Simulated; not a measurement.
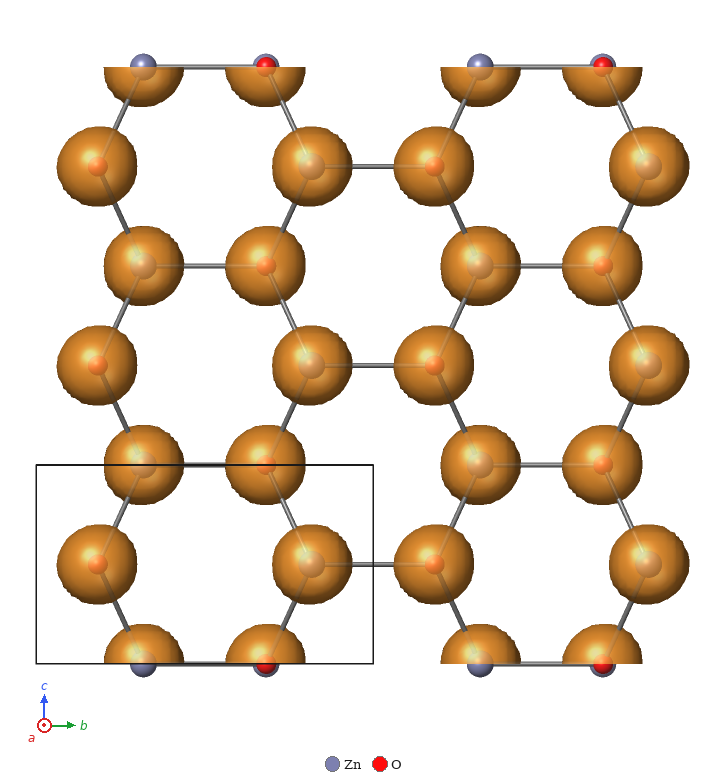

ZnO. Isosurface of the valence electron density at 1.5 e/Å³ (orange), seen along the a axis. Sticks mark near contacts.

Space group P4₂/mnm; a structure from a database of computed crystals, not necessarily the ambient phase; computed pressure about 5 GPa in this cell.

The calculation used DFT PBE, scalar-relativistic, plane waves, PAW.

The density is the valence pseudo-density of a PAW calculation; it isn't the true density close to the nuclei.

> What does this surface tell about the bonding?

At this value the density breaks into separate islands; it holds about 65 % of the electrons treated as valence. It bridges none of the near contacts. It is pinched off along the sampled Zn–O (1.94 Å) and Zn–O (2.01 Å) contacts. On the grid the lowest density along these lines, outside the cores, is 0.64 e/Å³ (Zn–O, 1.94 Å) and 0.55 e/Å³ (Zn–O, 2.01 Å).

> Does the calculation make it a metal, or give it a gap?

It is gapped, with a Kohn–Sham gap of 0.81 eV on the k-point mesh (the band edges may lie off the mesh, which would make the gap smaller).

Run time: a run of the PBE single point behind this (8 atoms in its input) took 15 s of wall time on 2 threads of Intel Xeon at 2.7 GHz, with a peak memory of 0.5 GiB. Command: `dft run input.yaml --threads 2 --pin off --max-ram 5120MiB --backend cpu --events-out ev --progress --plain --runs-dir out`. The host was shared, and the program was a development build.
